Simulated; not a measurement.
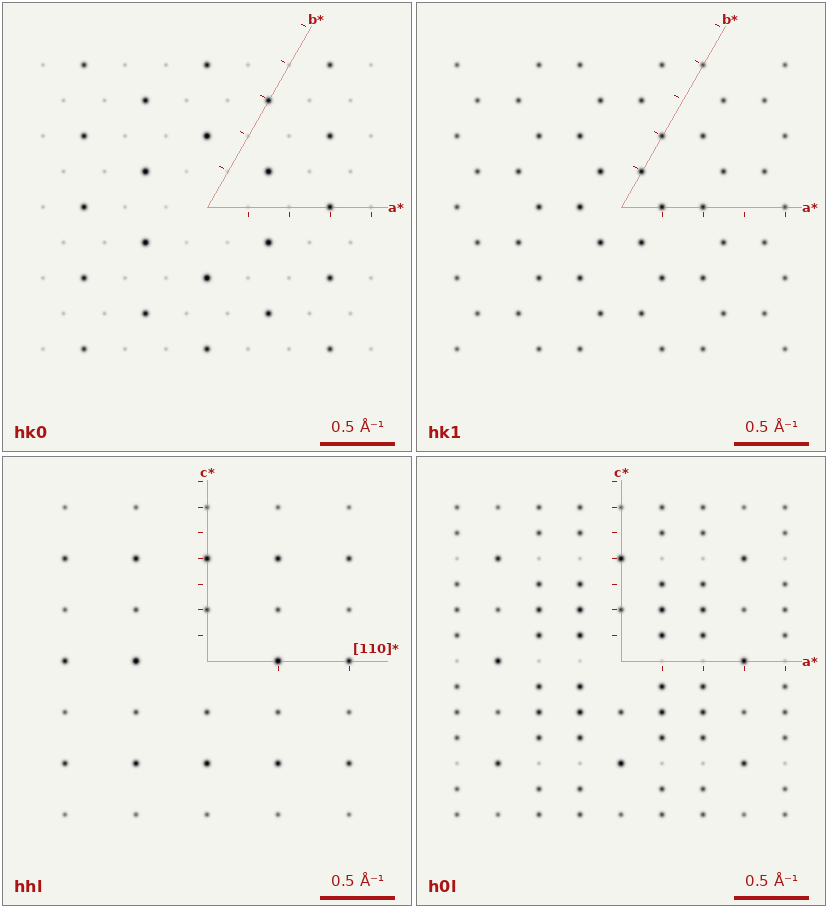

Four undistorted layers of reciprocal space, calculated for a single crystal (X-rays, kinematic |F|², B = 0.5 Å²). Tick marks count the reciprocal lattice steps of the conventional cell along each axis.

The compound is MnSb. Structure: the input geometry of an electronic-structure calculation (not necessarily at equilibrium).

### Read the reciprocal cell and give the direct cell.

a* = 0.278, b* = 0.278, c* = 0.173 Å⁻¹, γ* = 60°; the cell is hexagonal with a = 4.16 Å, c = 5.76 Å (hexagonal axes).

### List the systematic absences.

Reflections are present only under these conditions. hkl: no condition; hk0: no condition; h0l: no condition; hhl: l = 2n; 00l: l = 2n. The lattice is primitive (P). Further gaps, such as 0 3 1, 3 0 1, 3 0 3, come from atoms on special positions, not from the group's general conditions.

### Which space groups fit?

The intensities have Laue symmetry 6/mmm (the hk0 layer shows 6mm, hk1 shows 6mm). With these conditions the candidates are P6_3mc (No. 186), P-62c (No. 190), P6_3/mmc (No. 194). Diffraction geometry alone does not choose among them; the structure has P6_3/mmc.

Run time: the calculation behind this (8 atoms in its input) took 16 s on 2 threads (processor not recorded). The program was a development build.
